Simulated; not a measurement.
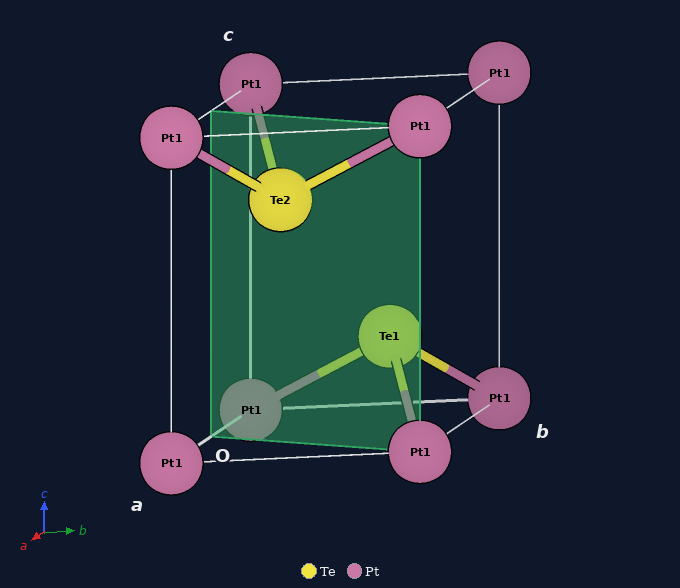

Crystal: Te₂Pt, a calculation's input that goes back to an entry of the Crystallography Open Database (an earlier step may have relaxed or displaced it). The shaded plane is a symmetry element of the crystal. Symmetry computed with spglib at a tolerance of 0.002 Å; standard conventional cell.

a = 4.038 Å, b = 4.038 Å, c = 5.311 Å, α = 90.00°, β = 90.00°, γ = 120.00°.

```
atom       x       y       z
 Te1  0.3333  0.6667  0.2568
 Te2  0.6667  0.3333  0.7432
 Pt1  0.0000  0.0000  0.0000
```

> Is it a mirror or a glide plane, and what is the operation?

It is a mirror plane, parallel to (2 −1 0), through (0.700, 0.400, 1/2): x, y, z → −x+y+1, y, z.

> Onto which atom does it carry each atom (up to whole multiples of a, b and c)?

Te1 → Te1, Te2 → Te2, Pt1 → Pt1.

Time and hardware: the HSE06 single point behind this (3 atoms in its input) took 27 s (wall time) on 4 threads (processor not recorded). The program was a development build.
